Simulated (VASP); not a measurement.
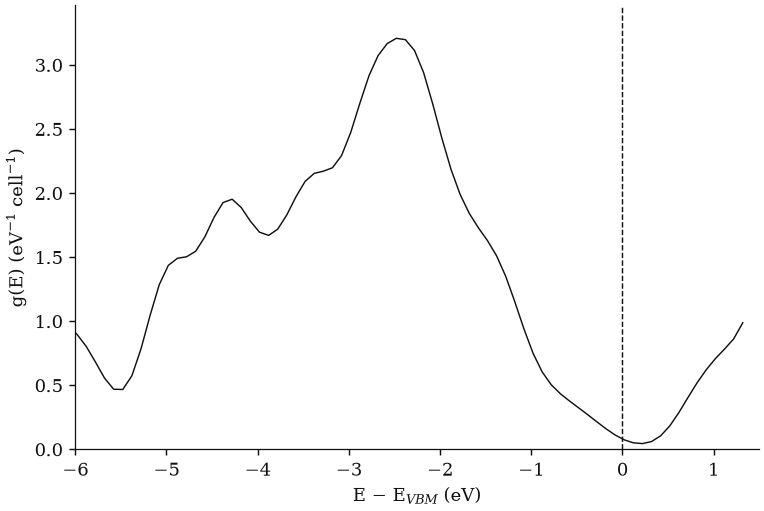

Density of states. Energies are counted from the top of the valence band. The DOS curve is built from the levels of the k mesh with Gaussians 0.55 eV wide, which also blur the band edges; ripples of that width can come from the mesh.

Calculation on hexagonal-diamond (lonsdaleite-type) Si, space group P6_3/mmc (No. 194), 4 atoms in the cell; a = 3.831 Å, c = 6.333 Å (hexagonal axes).

Level of theory: r2SCAN, VASP PAW PBE potentials, release 64 (Si), no spin polarisation, no spin-orbit coupling, 8×8×4 k mesh, 520 eV cutoff; code VASP.

Question: Metal or insulator, going by the density of states?

Answer: There is a gap; over the k points computed it is 0.61 eV (indirect; the smallest direct gap on the k mesh is 1.37 eV).

Question: Where is the tallest peak of the filled states in the window?

Answer: Within the window shown, the tallest peak of the filled states lies 2.5 eV under the valence-band top, at about 3.2 states per eV and cell.

The PAW data sets were made with another functional. LDA, GGA and most meta-GGA functionals understate gaps. This isn't the form of Si at room conditions, which is diamond.

The r2SCAN band structure behind this (4 atoms in its input) took 6 min of wall time on one MPI rank of Intel Xeon Platinum 8259CL (Skylake/Cascade Lake). The command was `mpirun -np 1 vasp_std > vasp.out`. The host was shared, so the time is rough.
